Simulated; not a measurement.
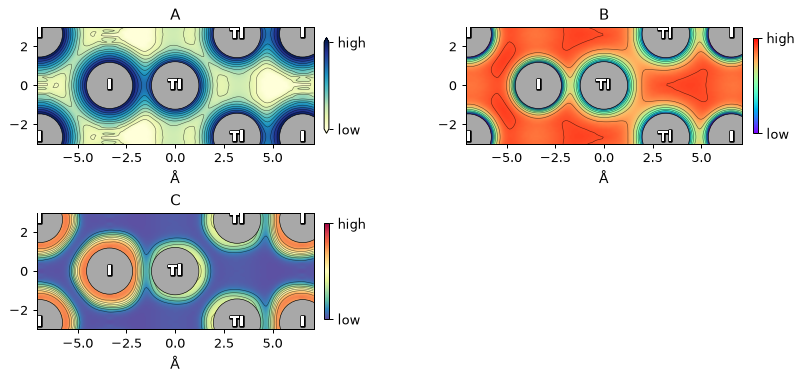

TlI: 3 fields on the (100) plane of the conventional cell, with unlabelled colour scales. Grey discs cover the atomic cores.

Space group Cmcm.

Theory: DFT PBE, scalar-relativistic, plane waves, PAW.

**The panels show electron localisation function, electrostatic potential energy of an electron and valence pseudo-density in some order. Assign them.**

Panel A: valence pseudo-density. Panel B: electrostatic potential energy of an electron (low next to the atoms, rising into the space between them). Panel C: electron localisation function. From the grid: Tl–I (3.37 Å): ρ at the midpoint is about 0.15 e/Å³; the ELF peaks at about 0.75 in the valence shell of I, 1.3 Å from its nucleus, and drops to about 0.15 between the two atoms.

Cost: the PBE cell relaxation behind this (4 atoms in its input) needed 12 s (wall time) on 4 threads of Arm Neoverse V1, with a peak memory of 0.65 GiB. The host was shared, so the time is rough. The program was a development build.
